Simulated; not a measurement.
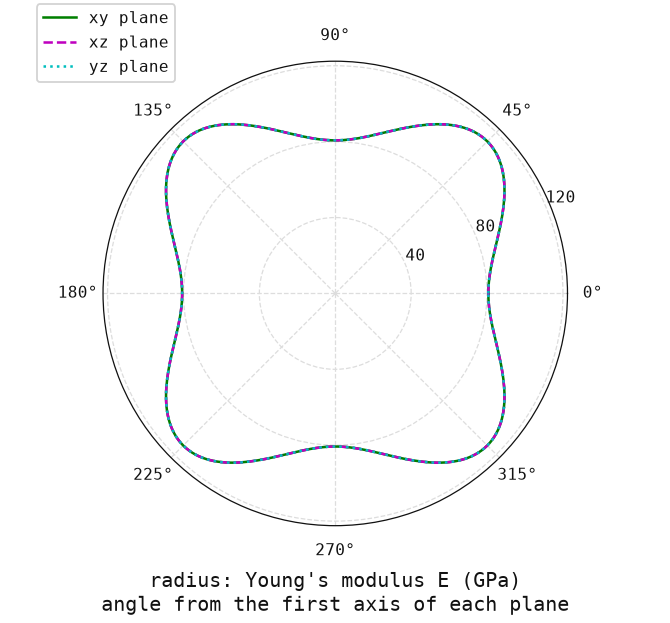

Plotted: Young's modulus as a function of direction in the xy, xz and yz planes for GaAs, space group F-43m (No. 216).

The given structure:
```
CELL_PARAMETERS angstrom
0.00000 2.82685 2.82685
2.82685 0.00000 2.82685
2.82685 2.82685 0.00000
ATOMIC_POSITIONS crystal
As 0.75000 0.75000 0.75000
Ga 0.00000 0.00000 0.00000
```

Computed with an electronic-structure code: plane-wave DFT, no spin polarisation; elastic constants in Voigt order on the axes of the given cell. Level: PBEsol.

- k mesh: 6×6×6
- occupations: fixed
- potentials: built-in PAW
- wave cutoff: 420 eV
- density cutoff: 1680 eV
- program settings: xc grid level 2, xc grid task forces

This calculation gives: bulk modulus 70.6 GPa, shear modulus 43.6 GPa, least Young's modulus over all directions 80.7 GPa and largest 131.0 GPa.

Now Ga is replaced by Al on all its sites, which gives AlAs in the same structure (cell of 22.67 Å³/atom against 22.59). Predict the effect.

The bulk modulus rises from 70.6 to 74.8 GPa (+5.9 %), the shear modulus falls from 43.6 to 39.9 GPa (−8.5 %), the least Young's modulus over all directions falls from 80.7 to 72.1 GPa (−11 %) and the largest falls from 131.0 to 126.8 GPa (−3.2 %).

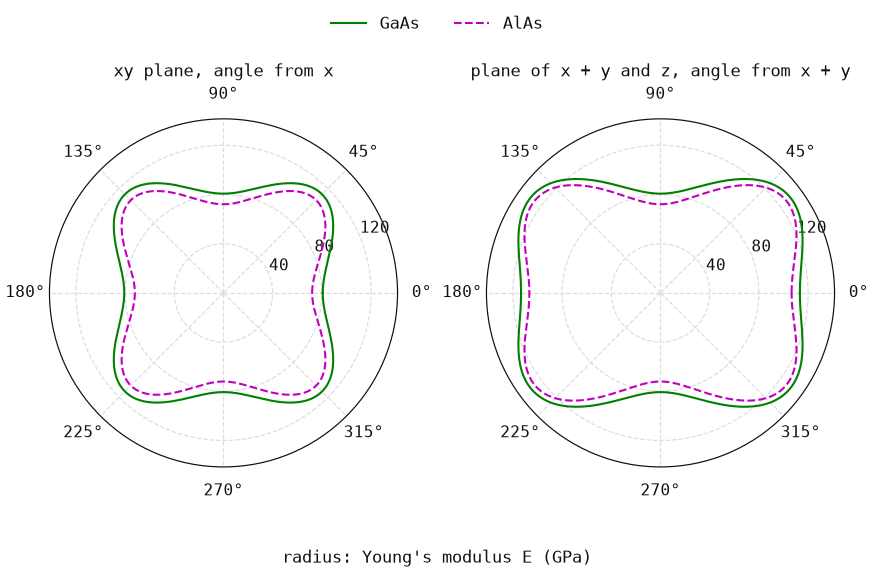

The two results together.

Cost: of two timed runs behind this (PBEsol elastic-constant; inputs of 2 atoms), the shorter needed 15 s of wall time and the longer 38 s, on 2 threads of Arm Neoverse V1 or Intel Xeon at 2.5 GHz (Skylake/Cascade Lake). Launch command: `dft run input.yaml --threads 2 --pin off --max-ram 5632MiB --backend cpu --events-out ev --progress --plain --runs-dir out`. The hosts were shared with other jobs. The program was a development build.
